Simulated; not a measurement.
The input:

```yaml
crystal:
  lattice:
    - [3.81369522, 0.0, 0.0]
    - [0.0, 3.81369522, 0.0]
    - [0.0, 0.0, 4.8869133]
  atoms:
    - { symbol: Sn, position: [0.5, 0.0, 0.76462614] }
    - { symbol: Sn, position: [0.0, 0.5, 0.23537386] }
    - { symbol: O, position: [0.0, 0.0, 0.0] }
    - { symbol: O, position: [0.5, 0.5, 0.0] }
hamiltonian:
  xc: rpbe
  pseudopotentials: { kind: paw }
kpoints:
  mp_grid: { grid: [7, 7, 6] }
  band_path:
    path:
      - [[0.0, 0.0, 0.0], [0.0, 0.5, 0.0], [0.5, 0.5, 0.0], [0.0, 0.0, 0.0], [0.0, 0.0, 0.5], [0.0, 0.5, 0.5], [0.5, 0.5, 0.5], [0.0, 0.0, 0.5]]
      - [[0.0, 0.5, 0.0], [0.0, 0.5, 0.5]]
      - [[0.5, 0.5, 0.0], [0.5, 0.5, 0.5]]
    npoints: 14
scf:
  occupations: { method: fermi_dirac, width: 0.05 }
  n_extra_bands: 10
output:
  forces: true
  stress: true
  eigenvalues: true
  fatbands: false
```

System: SnO, space group P4/nmm (No. 129), 4 atoms in the cell.

RPBE, built-in PAW, no spin polarisation, no spin-orbit coupling, 7×7×6 k mesh, 420 eV cutoff.

What does the calculation give for the electronic structure? The path is Γ–X–M–Γ–Z–R–A–Z|X–R|M–A.

The material is gapped. The gap along this path is 0.14 eV and indirect, from the valence-band top at Γ to the conduction-band bottom at M; the smallest direct gap is 2.07 eV, at M. The top valence level at Γ is a single band, not degenerate (spin aside). The top valence band spans 2.7 eV and the lowest conduction band 3.0 eV. The direct gaps are 4.07 eV at Z, 5.88 eV at X and 4.90 eV at A.

The PAW data sets were made with another functional. LDA, GGA and most meta-GGA functionals understate gaps. The cell is at 6 GPa in this functional. The usual form of SnO is litharge (tetragonal).

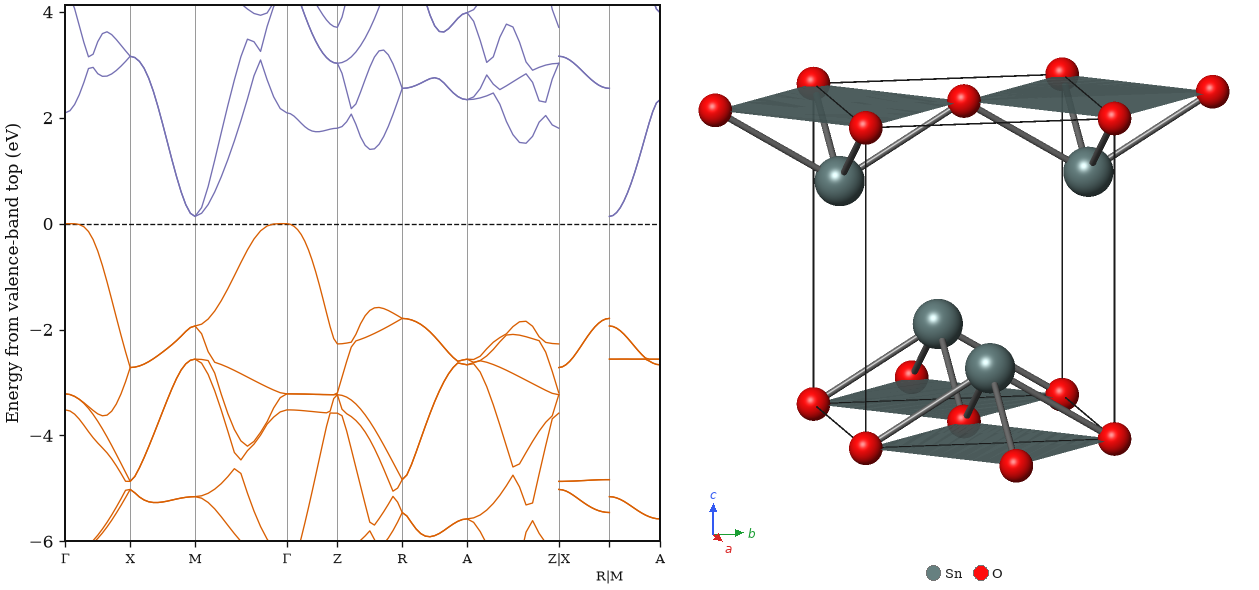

Band structure, beside the structure. Energies are counted from the top of the valence band.

The RPBE band structure behind this (4 atoms in its input) took 16 s (wall time) on 2 threads of AMD EPYC (Zen 3), with a peak memory of 0.4 GiB. Command: `dft run input.yaml --threads 2 --pin off --max-ram 5120MiB --backend cpu --events-out ev --progress --plain --runs-dir out`. The host was shared, and the program was a development build.
